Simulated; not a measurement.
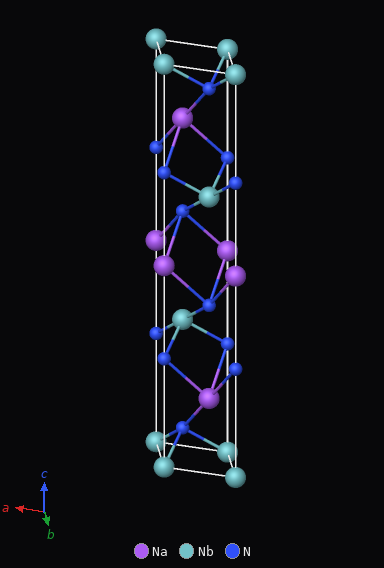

Drawn in the ball-and-stick manner and seen from a general direction. Lines trace the edges of the conventional unit cell.

NaNbN$_{2}$, space group R-3m (No. 166), a = 3.14 Å, b = 3.14 Å, c = 17.07 Å, α = 90.00°, β = 90.00°, γ = 120.00°.

Run with DFT PBE, scalar-relativistic, plane waves, PAW and these settings: plane-wave cutoff 420 eV, k-points about 0.19 Å⁻¹ apart, Gaussian smearing of 0.02 eV, no spin polarisation.

> Predict the gap.

A semiconductor at this level, with a gap of 1.03 eV on the k-mesh (the true edges may lie between mesh points, so the gap can be somewhat smaller).

The initial geometry was a structure listed in the Materials Project. Atoms and cell were optimised with DFT PBE, scalar-relativistic, plane waves, PAW.

The PBE cell relaxation behind this (4 atoms in its input) took 45 s of wall time on one thread of Arm Neoverse V2, with a peak memory of 0.45 GiB. The host was shared with other jobs. The program was a development build.
